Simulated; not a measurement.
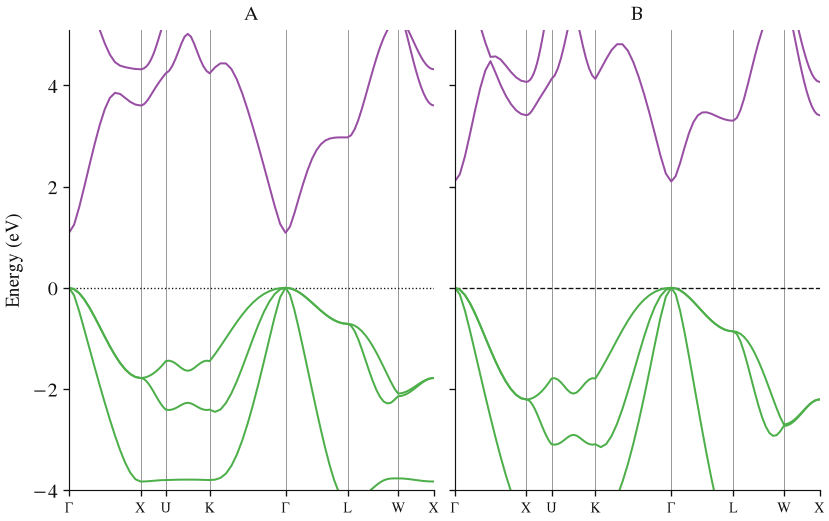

Band structures of two compounds with space group F-43m and 2 atoms in the cell that differ in one element, each in its own cell. Zero is the valence-band top, or the Fermi level for a metal. Level of theory: DFT, PBE, all-electron LAPW, scalar-relativistic, no spin polarisation.

Q: Which panel is which compound? They are ZnS and CdS.

A: A is CdS; B is ZnS. Gaps along the path: ZnS 2.10 eV (direct), at 19.8 Å³ per atom; CdS 1.09 eV (direct), at 25.5 Å³ per atom. Going from Zn to the heavier Cd narrows the gap by 1.01 eV.

Cost: of two timed runs behind this, the shorter took 9.2 s of wall time and the longer 27 s, on one thread of Arm Neoverse V2 or Intel Xeon 6975P-C (Granite Rapids). Shared hosts; development build.
